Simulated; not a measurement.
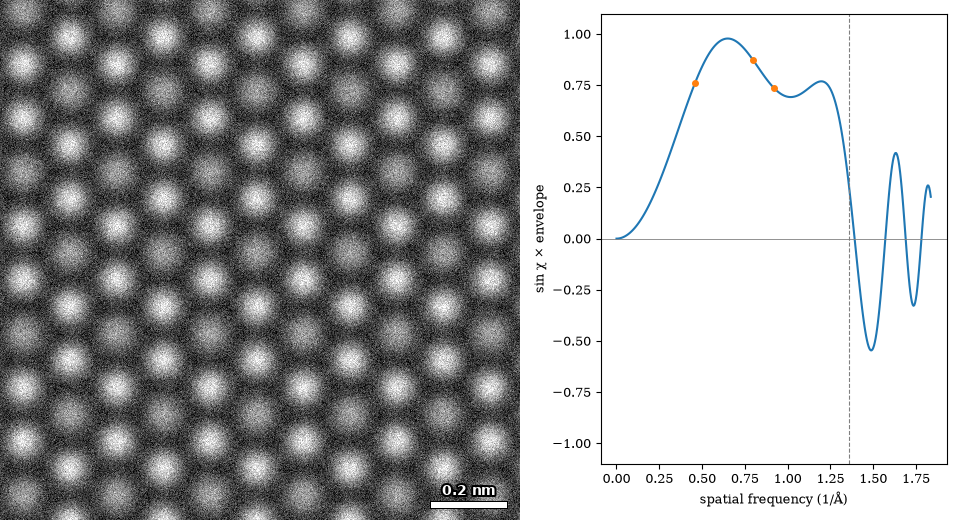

HRTEM-like image of C (P6_3/mmc, No. 194) along [001]. Simulated in the weak-phase-object approximation with neutral-atom potentials: 300 kV, Cs = −20 µm, defocus +75 Å (negative is underfocus), defocus spread 8 Å, aperture 1.36 1/Å. Shot noise was added. Structure used: the geometry relaxed with DFT r2SCAN, scalar-relativistic, plane waves, PAW.

The plot gives the contrast transfer function, the aperture (dashed) and the crystal's spatial frequencies that carry visible contrast (dots).

### Do the atom columns appear dark or bright, and why?

Bright. With negative Cs and overfocus sin χ is positive over the pass band, so the strongest columns (C) come out brighter than the background.

### What point resolution do these settings give, and which lattice spacings pass?

About 0.7 Å (0.66 |Cs|^(1/4) λ^(3/4) with λ = 0.0197 Å). The spacings that carry visible contrast are {100} at 2.18 Å, {110} at 1.26 Å, {200} at 1.09 Å.

Run time: the r2SCAN cell relaxation behind this (16 atoms in its input) took 30 s (wall time) on one thread (processor not recorded). The program was a development build.
